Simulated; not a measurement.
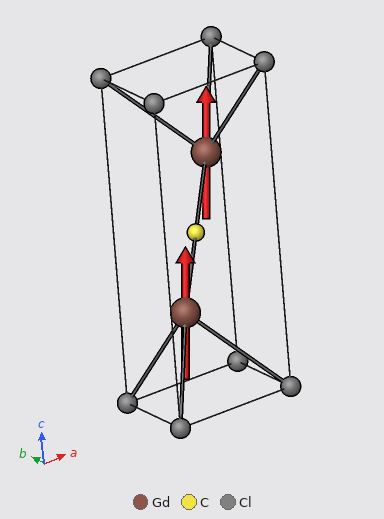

An orthographic ball-and-stick view of the structure, slightly off an axis. One cell (the run's own, in a reduced setting) is framed, with atoms on its boundary repeated. Arrows are the site magnetic moments above 0.25 μB (those induced on non-metal atoms are left out); longer means larger, and red and blue are up and down (without spin-orbit coupling the axis itself is arbitrary).

This is the state reached for Gd$_{2}$CCl. Results below were computed with DFT PBE, scalar-relativistic, plane waves, PAW; the settings were a cutoff energy of 420 eV, k-points about 0.20 Å⁻¹ apart, Gaussian smearing of 0.05 eV, collinear spins.

### Describe the spin arrangement.

Ferromagnetic (within this cell). Site moments: 2 Gd +6.9 μB. The net spin moment of the whole cell is 14.3 μB, including what lies between the atoms and on sites without an arrow.

Origin of the cell: a structure listed in the Materials Project. It was relaxed at fixed volume with DFT PBE, scalar-relativistic, plane waves, PAW.

Time and hardware: the PBE fixed-volume relaxation behind this (4 atoms in its input) took 2.4 min on 2 threads of Arm Neoverse V2, with a peak memory of 0.74 GiB. The host was shared with other jobs. The program was a development build.
